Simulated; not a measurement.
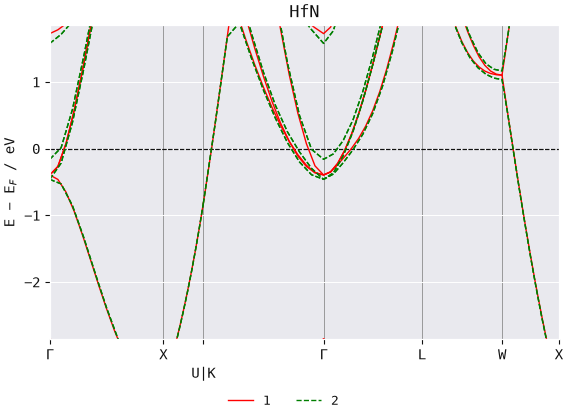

Band structures of HfN, space group Fm-3m, 2 atoms in the cell, by two methods on the same cell. Each is counted from its own Fermi level.

**Which curve is which? The methods: PBE+SOC, LDA.**

1 is LDA; 2 is PBE+SOC. LDA gives a metal and PBE+SOC gives a metal. Spin-orbit coupling splits levels that are degenerate without it.

Settings. LDA: DFT LDA, scalar-relativistic, plane waves, PAW, no spin polarisation, 16×16×16 k mesh, 420 eV cutoff. PBE+SOC: DFT PBE, spin-orbit coupling, plane waves, PAW, 16×16×16 k mesh, 420 eV cutoff.

Of two timed runs behind this (inputs of 2 atoms), the shorter took 19 s of wall time and the longer 36 s, on one thread of Arm Neoverse V2. The hosts were shared, so the times are rough. The program was a development build.
